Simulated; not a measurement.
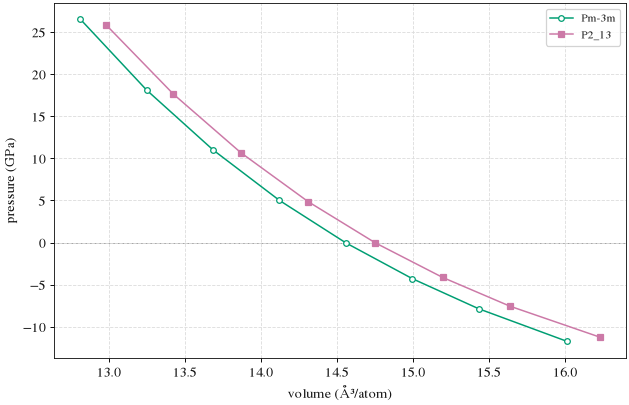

Computed with an electronic-structure code: third-order Birch-Murnaghan fit to density functional energies at scaled volumes of the given relaxed cell, shape and atoms relaxed at each volume; energies count from the fitted minimum; plane waves with PAW datasets, Γ-centred k mesh. Level: PBE, no spin polarisation.

- wave cutoff: 420 eV
- occupations: Gaussian
- smearing width: 0.1 eV

Pressure against volume, with one curve for each structure, for AlPd.

Settings that differ: Pm-3m: k mesh 14×14×14; P2_13: k mesh 8×8×8.

The fitted equilibrium volumes, smallest first, are Pm-3m 14.56, P2_13 14.75 Å³/atom. The fitted bulk moduli, smallest first, are P2_13 149, Pm-3m 154 GPa. For Pm-3m, the pressure falls from 26.55 GPa at volume 12.813 Å³/atom to −11.75 GPa at 16.016 Å³/atom, and changes sign near 14.56 Å³/atom. For P2_13, the pressure falls from 25.86 GPa at volume 12.983 Å³/atom to −11.23 GPa at 16.229 Å³/atom, and changes sign near 14.75 Å³/atom.

Input of one of the runs behind the figure:
```
crystal:
  lattice:
    - [4.7006643435, 0.0, 0.0]
    - [0.0, 4.7006643435, 0.0]
    - [0.0, 0.0, 4.7006643435]
  atoms:
    - { symbol: Al, position: [0.8450499064, 0.8450499064, 0.8450499064] }
    - { symbol: Al, position: [0.6549500936, 0.1549500936, 0.3450499064] }
    - { symbol: Al, position: [0.3450499064, 0.6549500936, 0.1549500936] }
    - { symbol: Al, position: [0.1549500936, 0.3450499064, 0.6549500936] }
    - { symbol: Pd, position: [0.1489615337, 0.1489615337, 0.1489615337] }
    - { symbol: Pd, position: [0.3510384663, 0.8510384663, 0.6489615337] }
    - { symbol: Pd, position: [0.6489615337, 0.3510384663, 0.8510384663] }
    - { symbol: Pd, position: [0.8510384663, 0.6489615337, 0.3510384663] }
basis:
  ecutwfc: 420
kpoints:
  mp_grid: { grid: [8, 8, 8] }
hamiltonian:
  xc: pbe
scf:
  occupations: { method: gaussian, width: 0.1 }
output:
  forces: true
  stress: true
  eigenvalues: true
relax:
  adjacent_minimum: "off"
  f_tol: 0.01
  max_steps: 30
```

Run as:
```bash
dft run input.yaml --threads 2 --pin off --max-ram 5120MiB --backend cpu --events-out ev --progress --plain --runs-dir out
```

Wall time of the runs, where recorded: PBE single point (3 runs, 2 atoms), 1.7 to 2.2 s each on one thread; PBE relaxation (7 runs, 8 atoms), 18 to 33 s each on 2 threads; PBE cell relaxation (8 atoms), 46 s on 2 threads. They ran on Arm Neoverse V2. This isn't a like-for-like benchmark. The hosts were shared, so the times are rough. The program was a development build.
